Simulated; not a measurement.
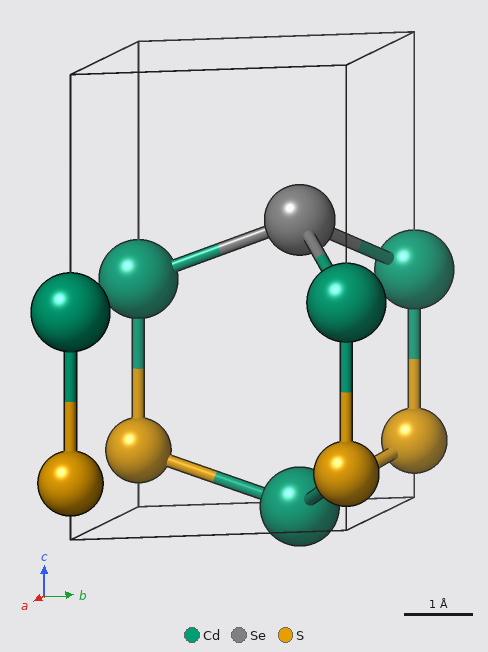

Reference structure: a crystal of Cd$_{2}$SeS (built on the database structure type) at its r2SCAN-relaxed geometry. The picture is a ball-and-stick view of the cell of the calculation, seen slightly off an axis.

Computed with an electronic-structure code, DFT, PBE, plane waves, PAW. Set-up: plane-wave cutoff 420 eV; k-point mesh 12 × 12 × 4; occupations fermi dirac; smearing width 0.02 eV; no spin polarisation.

Change: The cell is strained by −1.4 % along c and +1.5 % across it (volume +1.6 %). The atoms and the free axis were relaxed with r2SCAN under that strain, and this is a single point on that geometry.

> Predict the response.

The energy changes by less than 1 meV per atom. Pressure: 1.4 GPa before, 0.6 GPa after. The principal stresses (compression positive) are 1.5 GPa along c and 0.1 GPa across it. The largest force is 0.016 eV/Å, on a Cd atom. Among the bonded contacts that change: Cd–S 2.572 → 2.592 Å, Cd–Se 2.632 → 2.645 Å, Cd–S 2.548 → 2.555 Å, Cd–Se 2.662 → 2.669 Å. The space group stays P3m1 (No. 156).

Drawn alike, the variant:

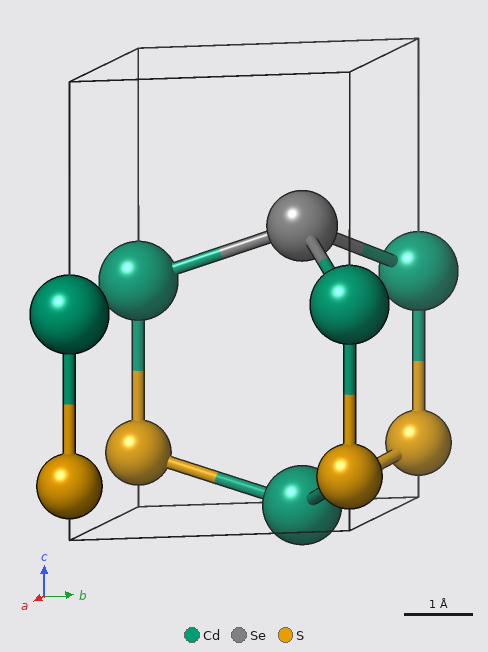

Run times: of two timed runs behind this (PBE single point; inputs of 4 atoms), the shorter took 8 s of wall time and the longer 9.4 s, on 4 threads of Arm Neoverse V1. Launch command: `dft run input.yaml --threads 4 --pin off --max-ram 4608MiB --backend cpu --events-out ev --progress --plain --runs-dir out`. The hosts were shared, so the times are rough. The program was a development build.
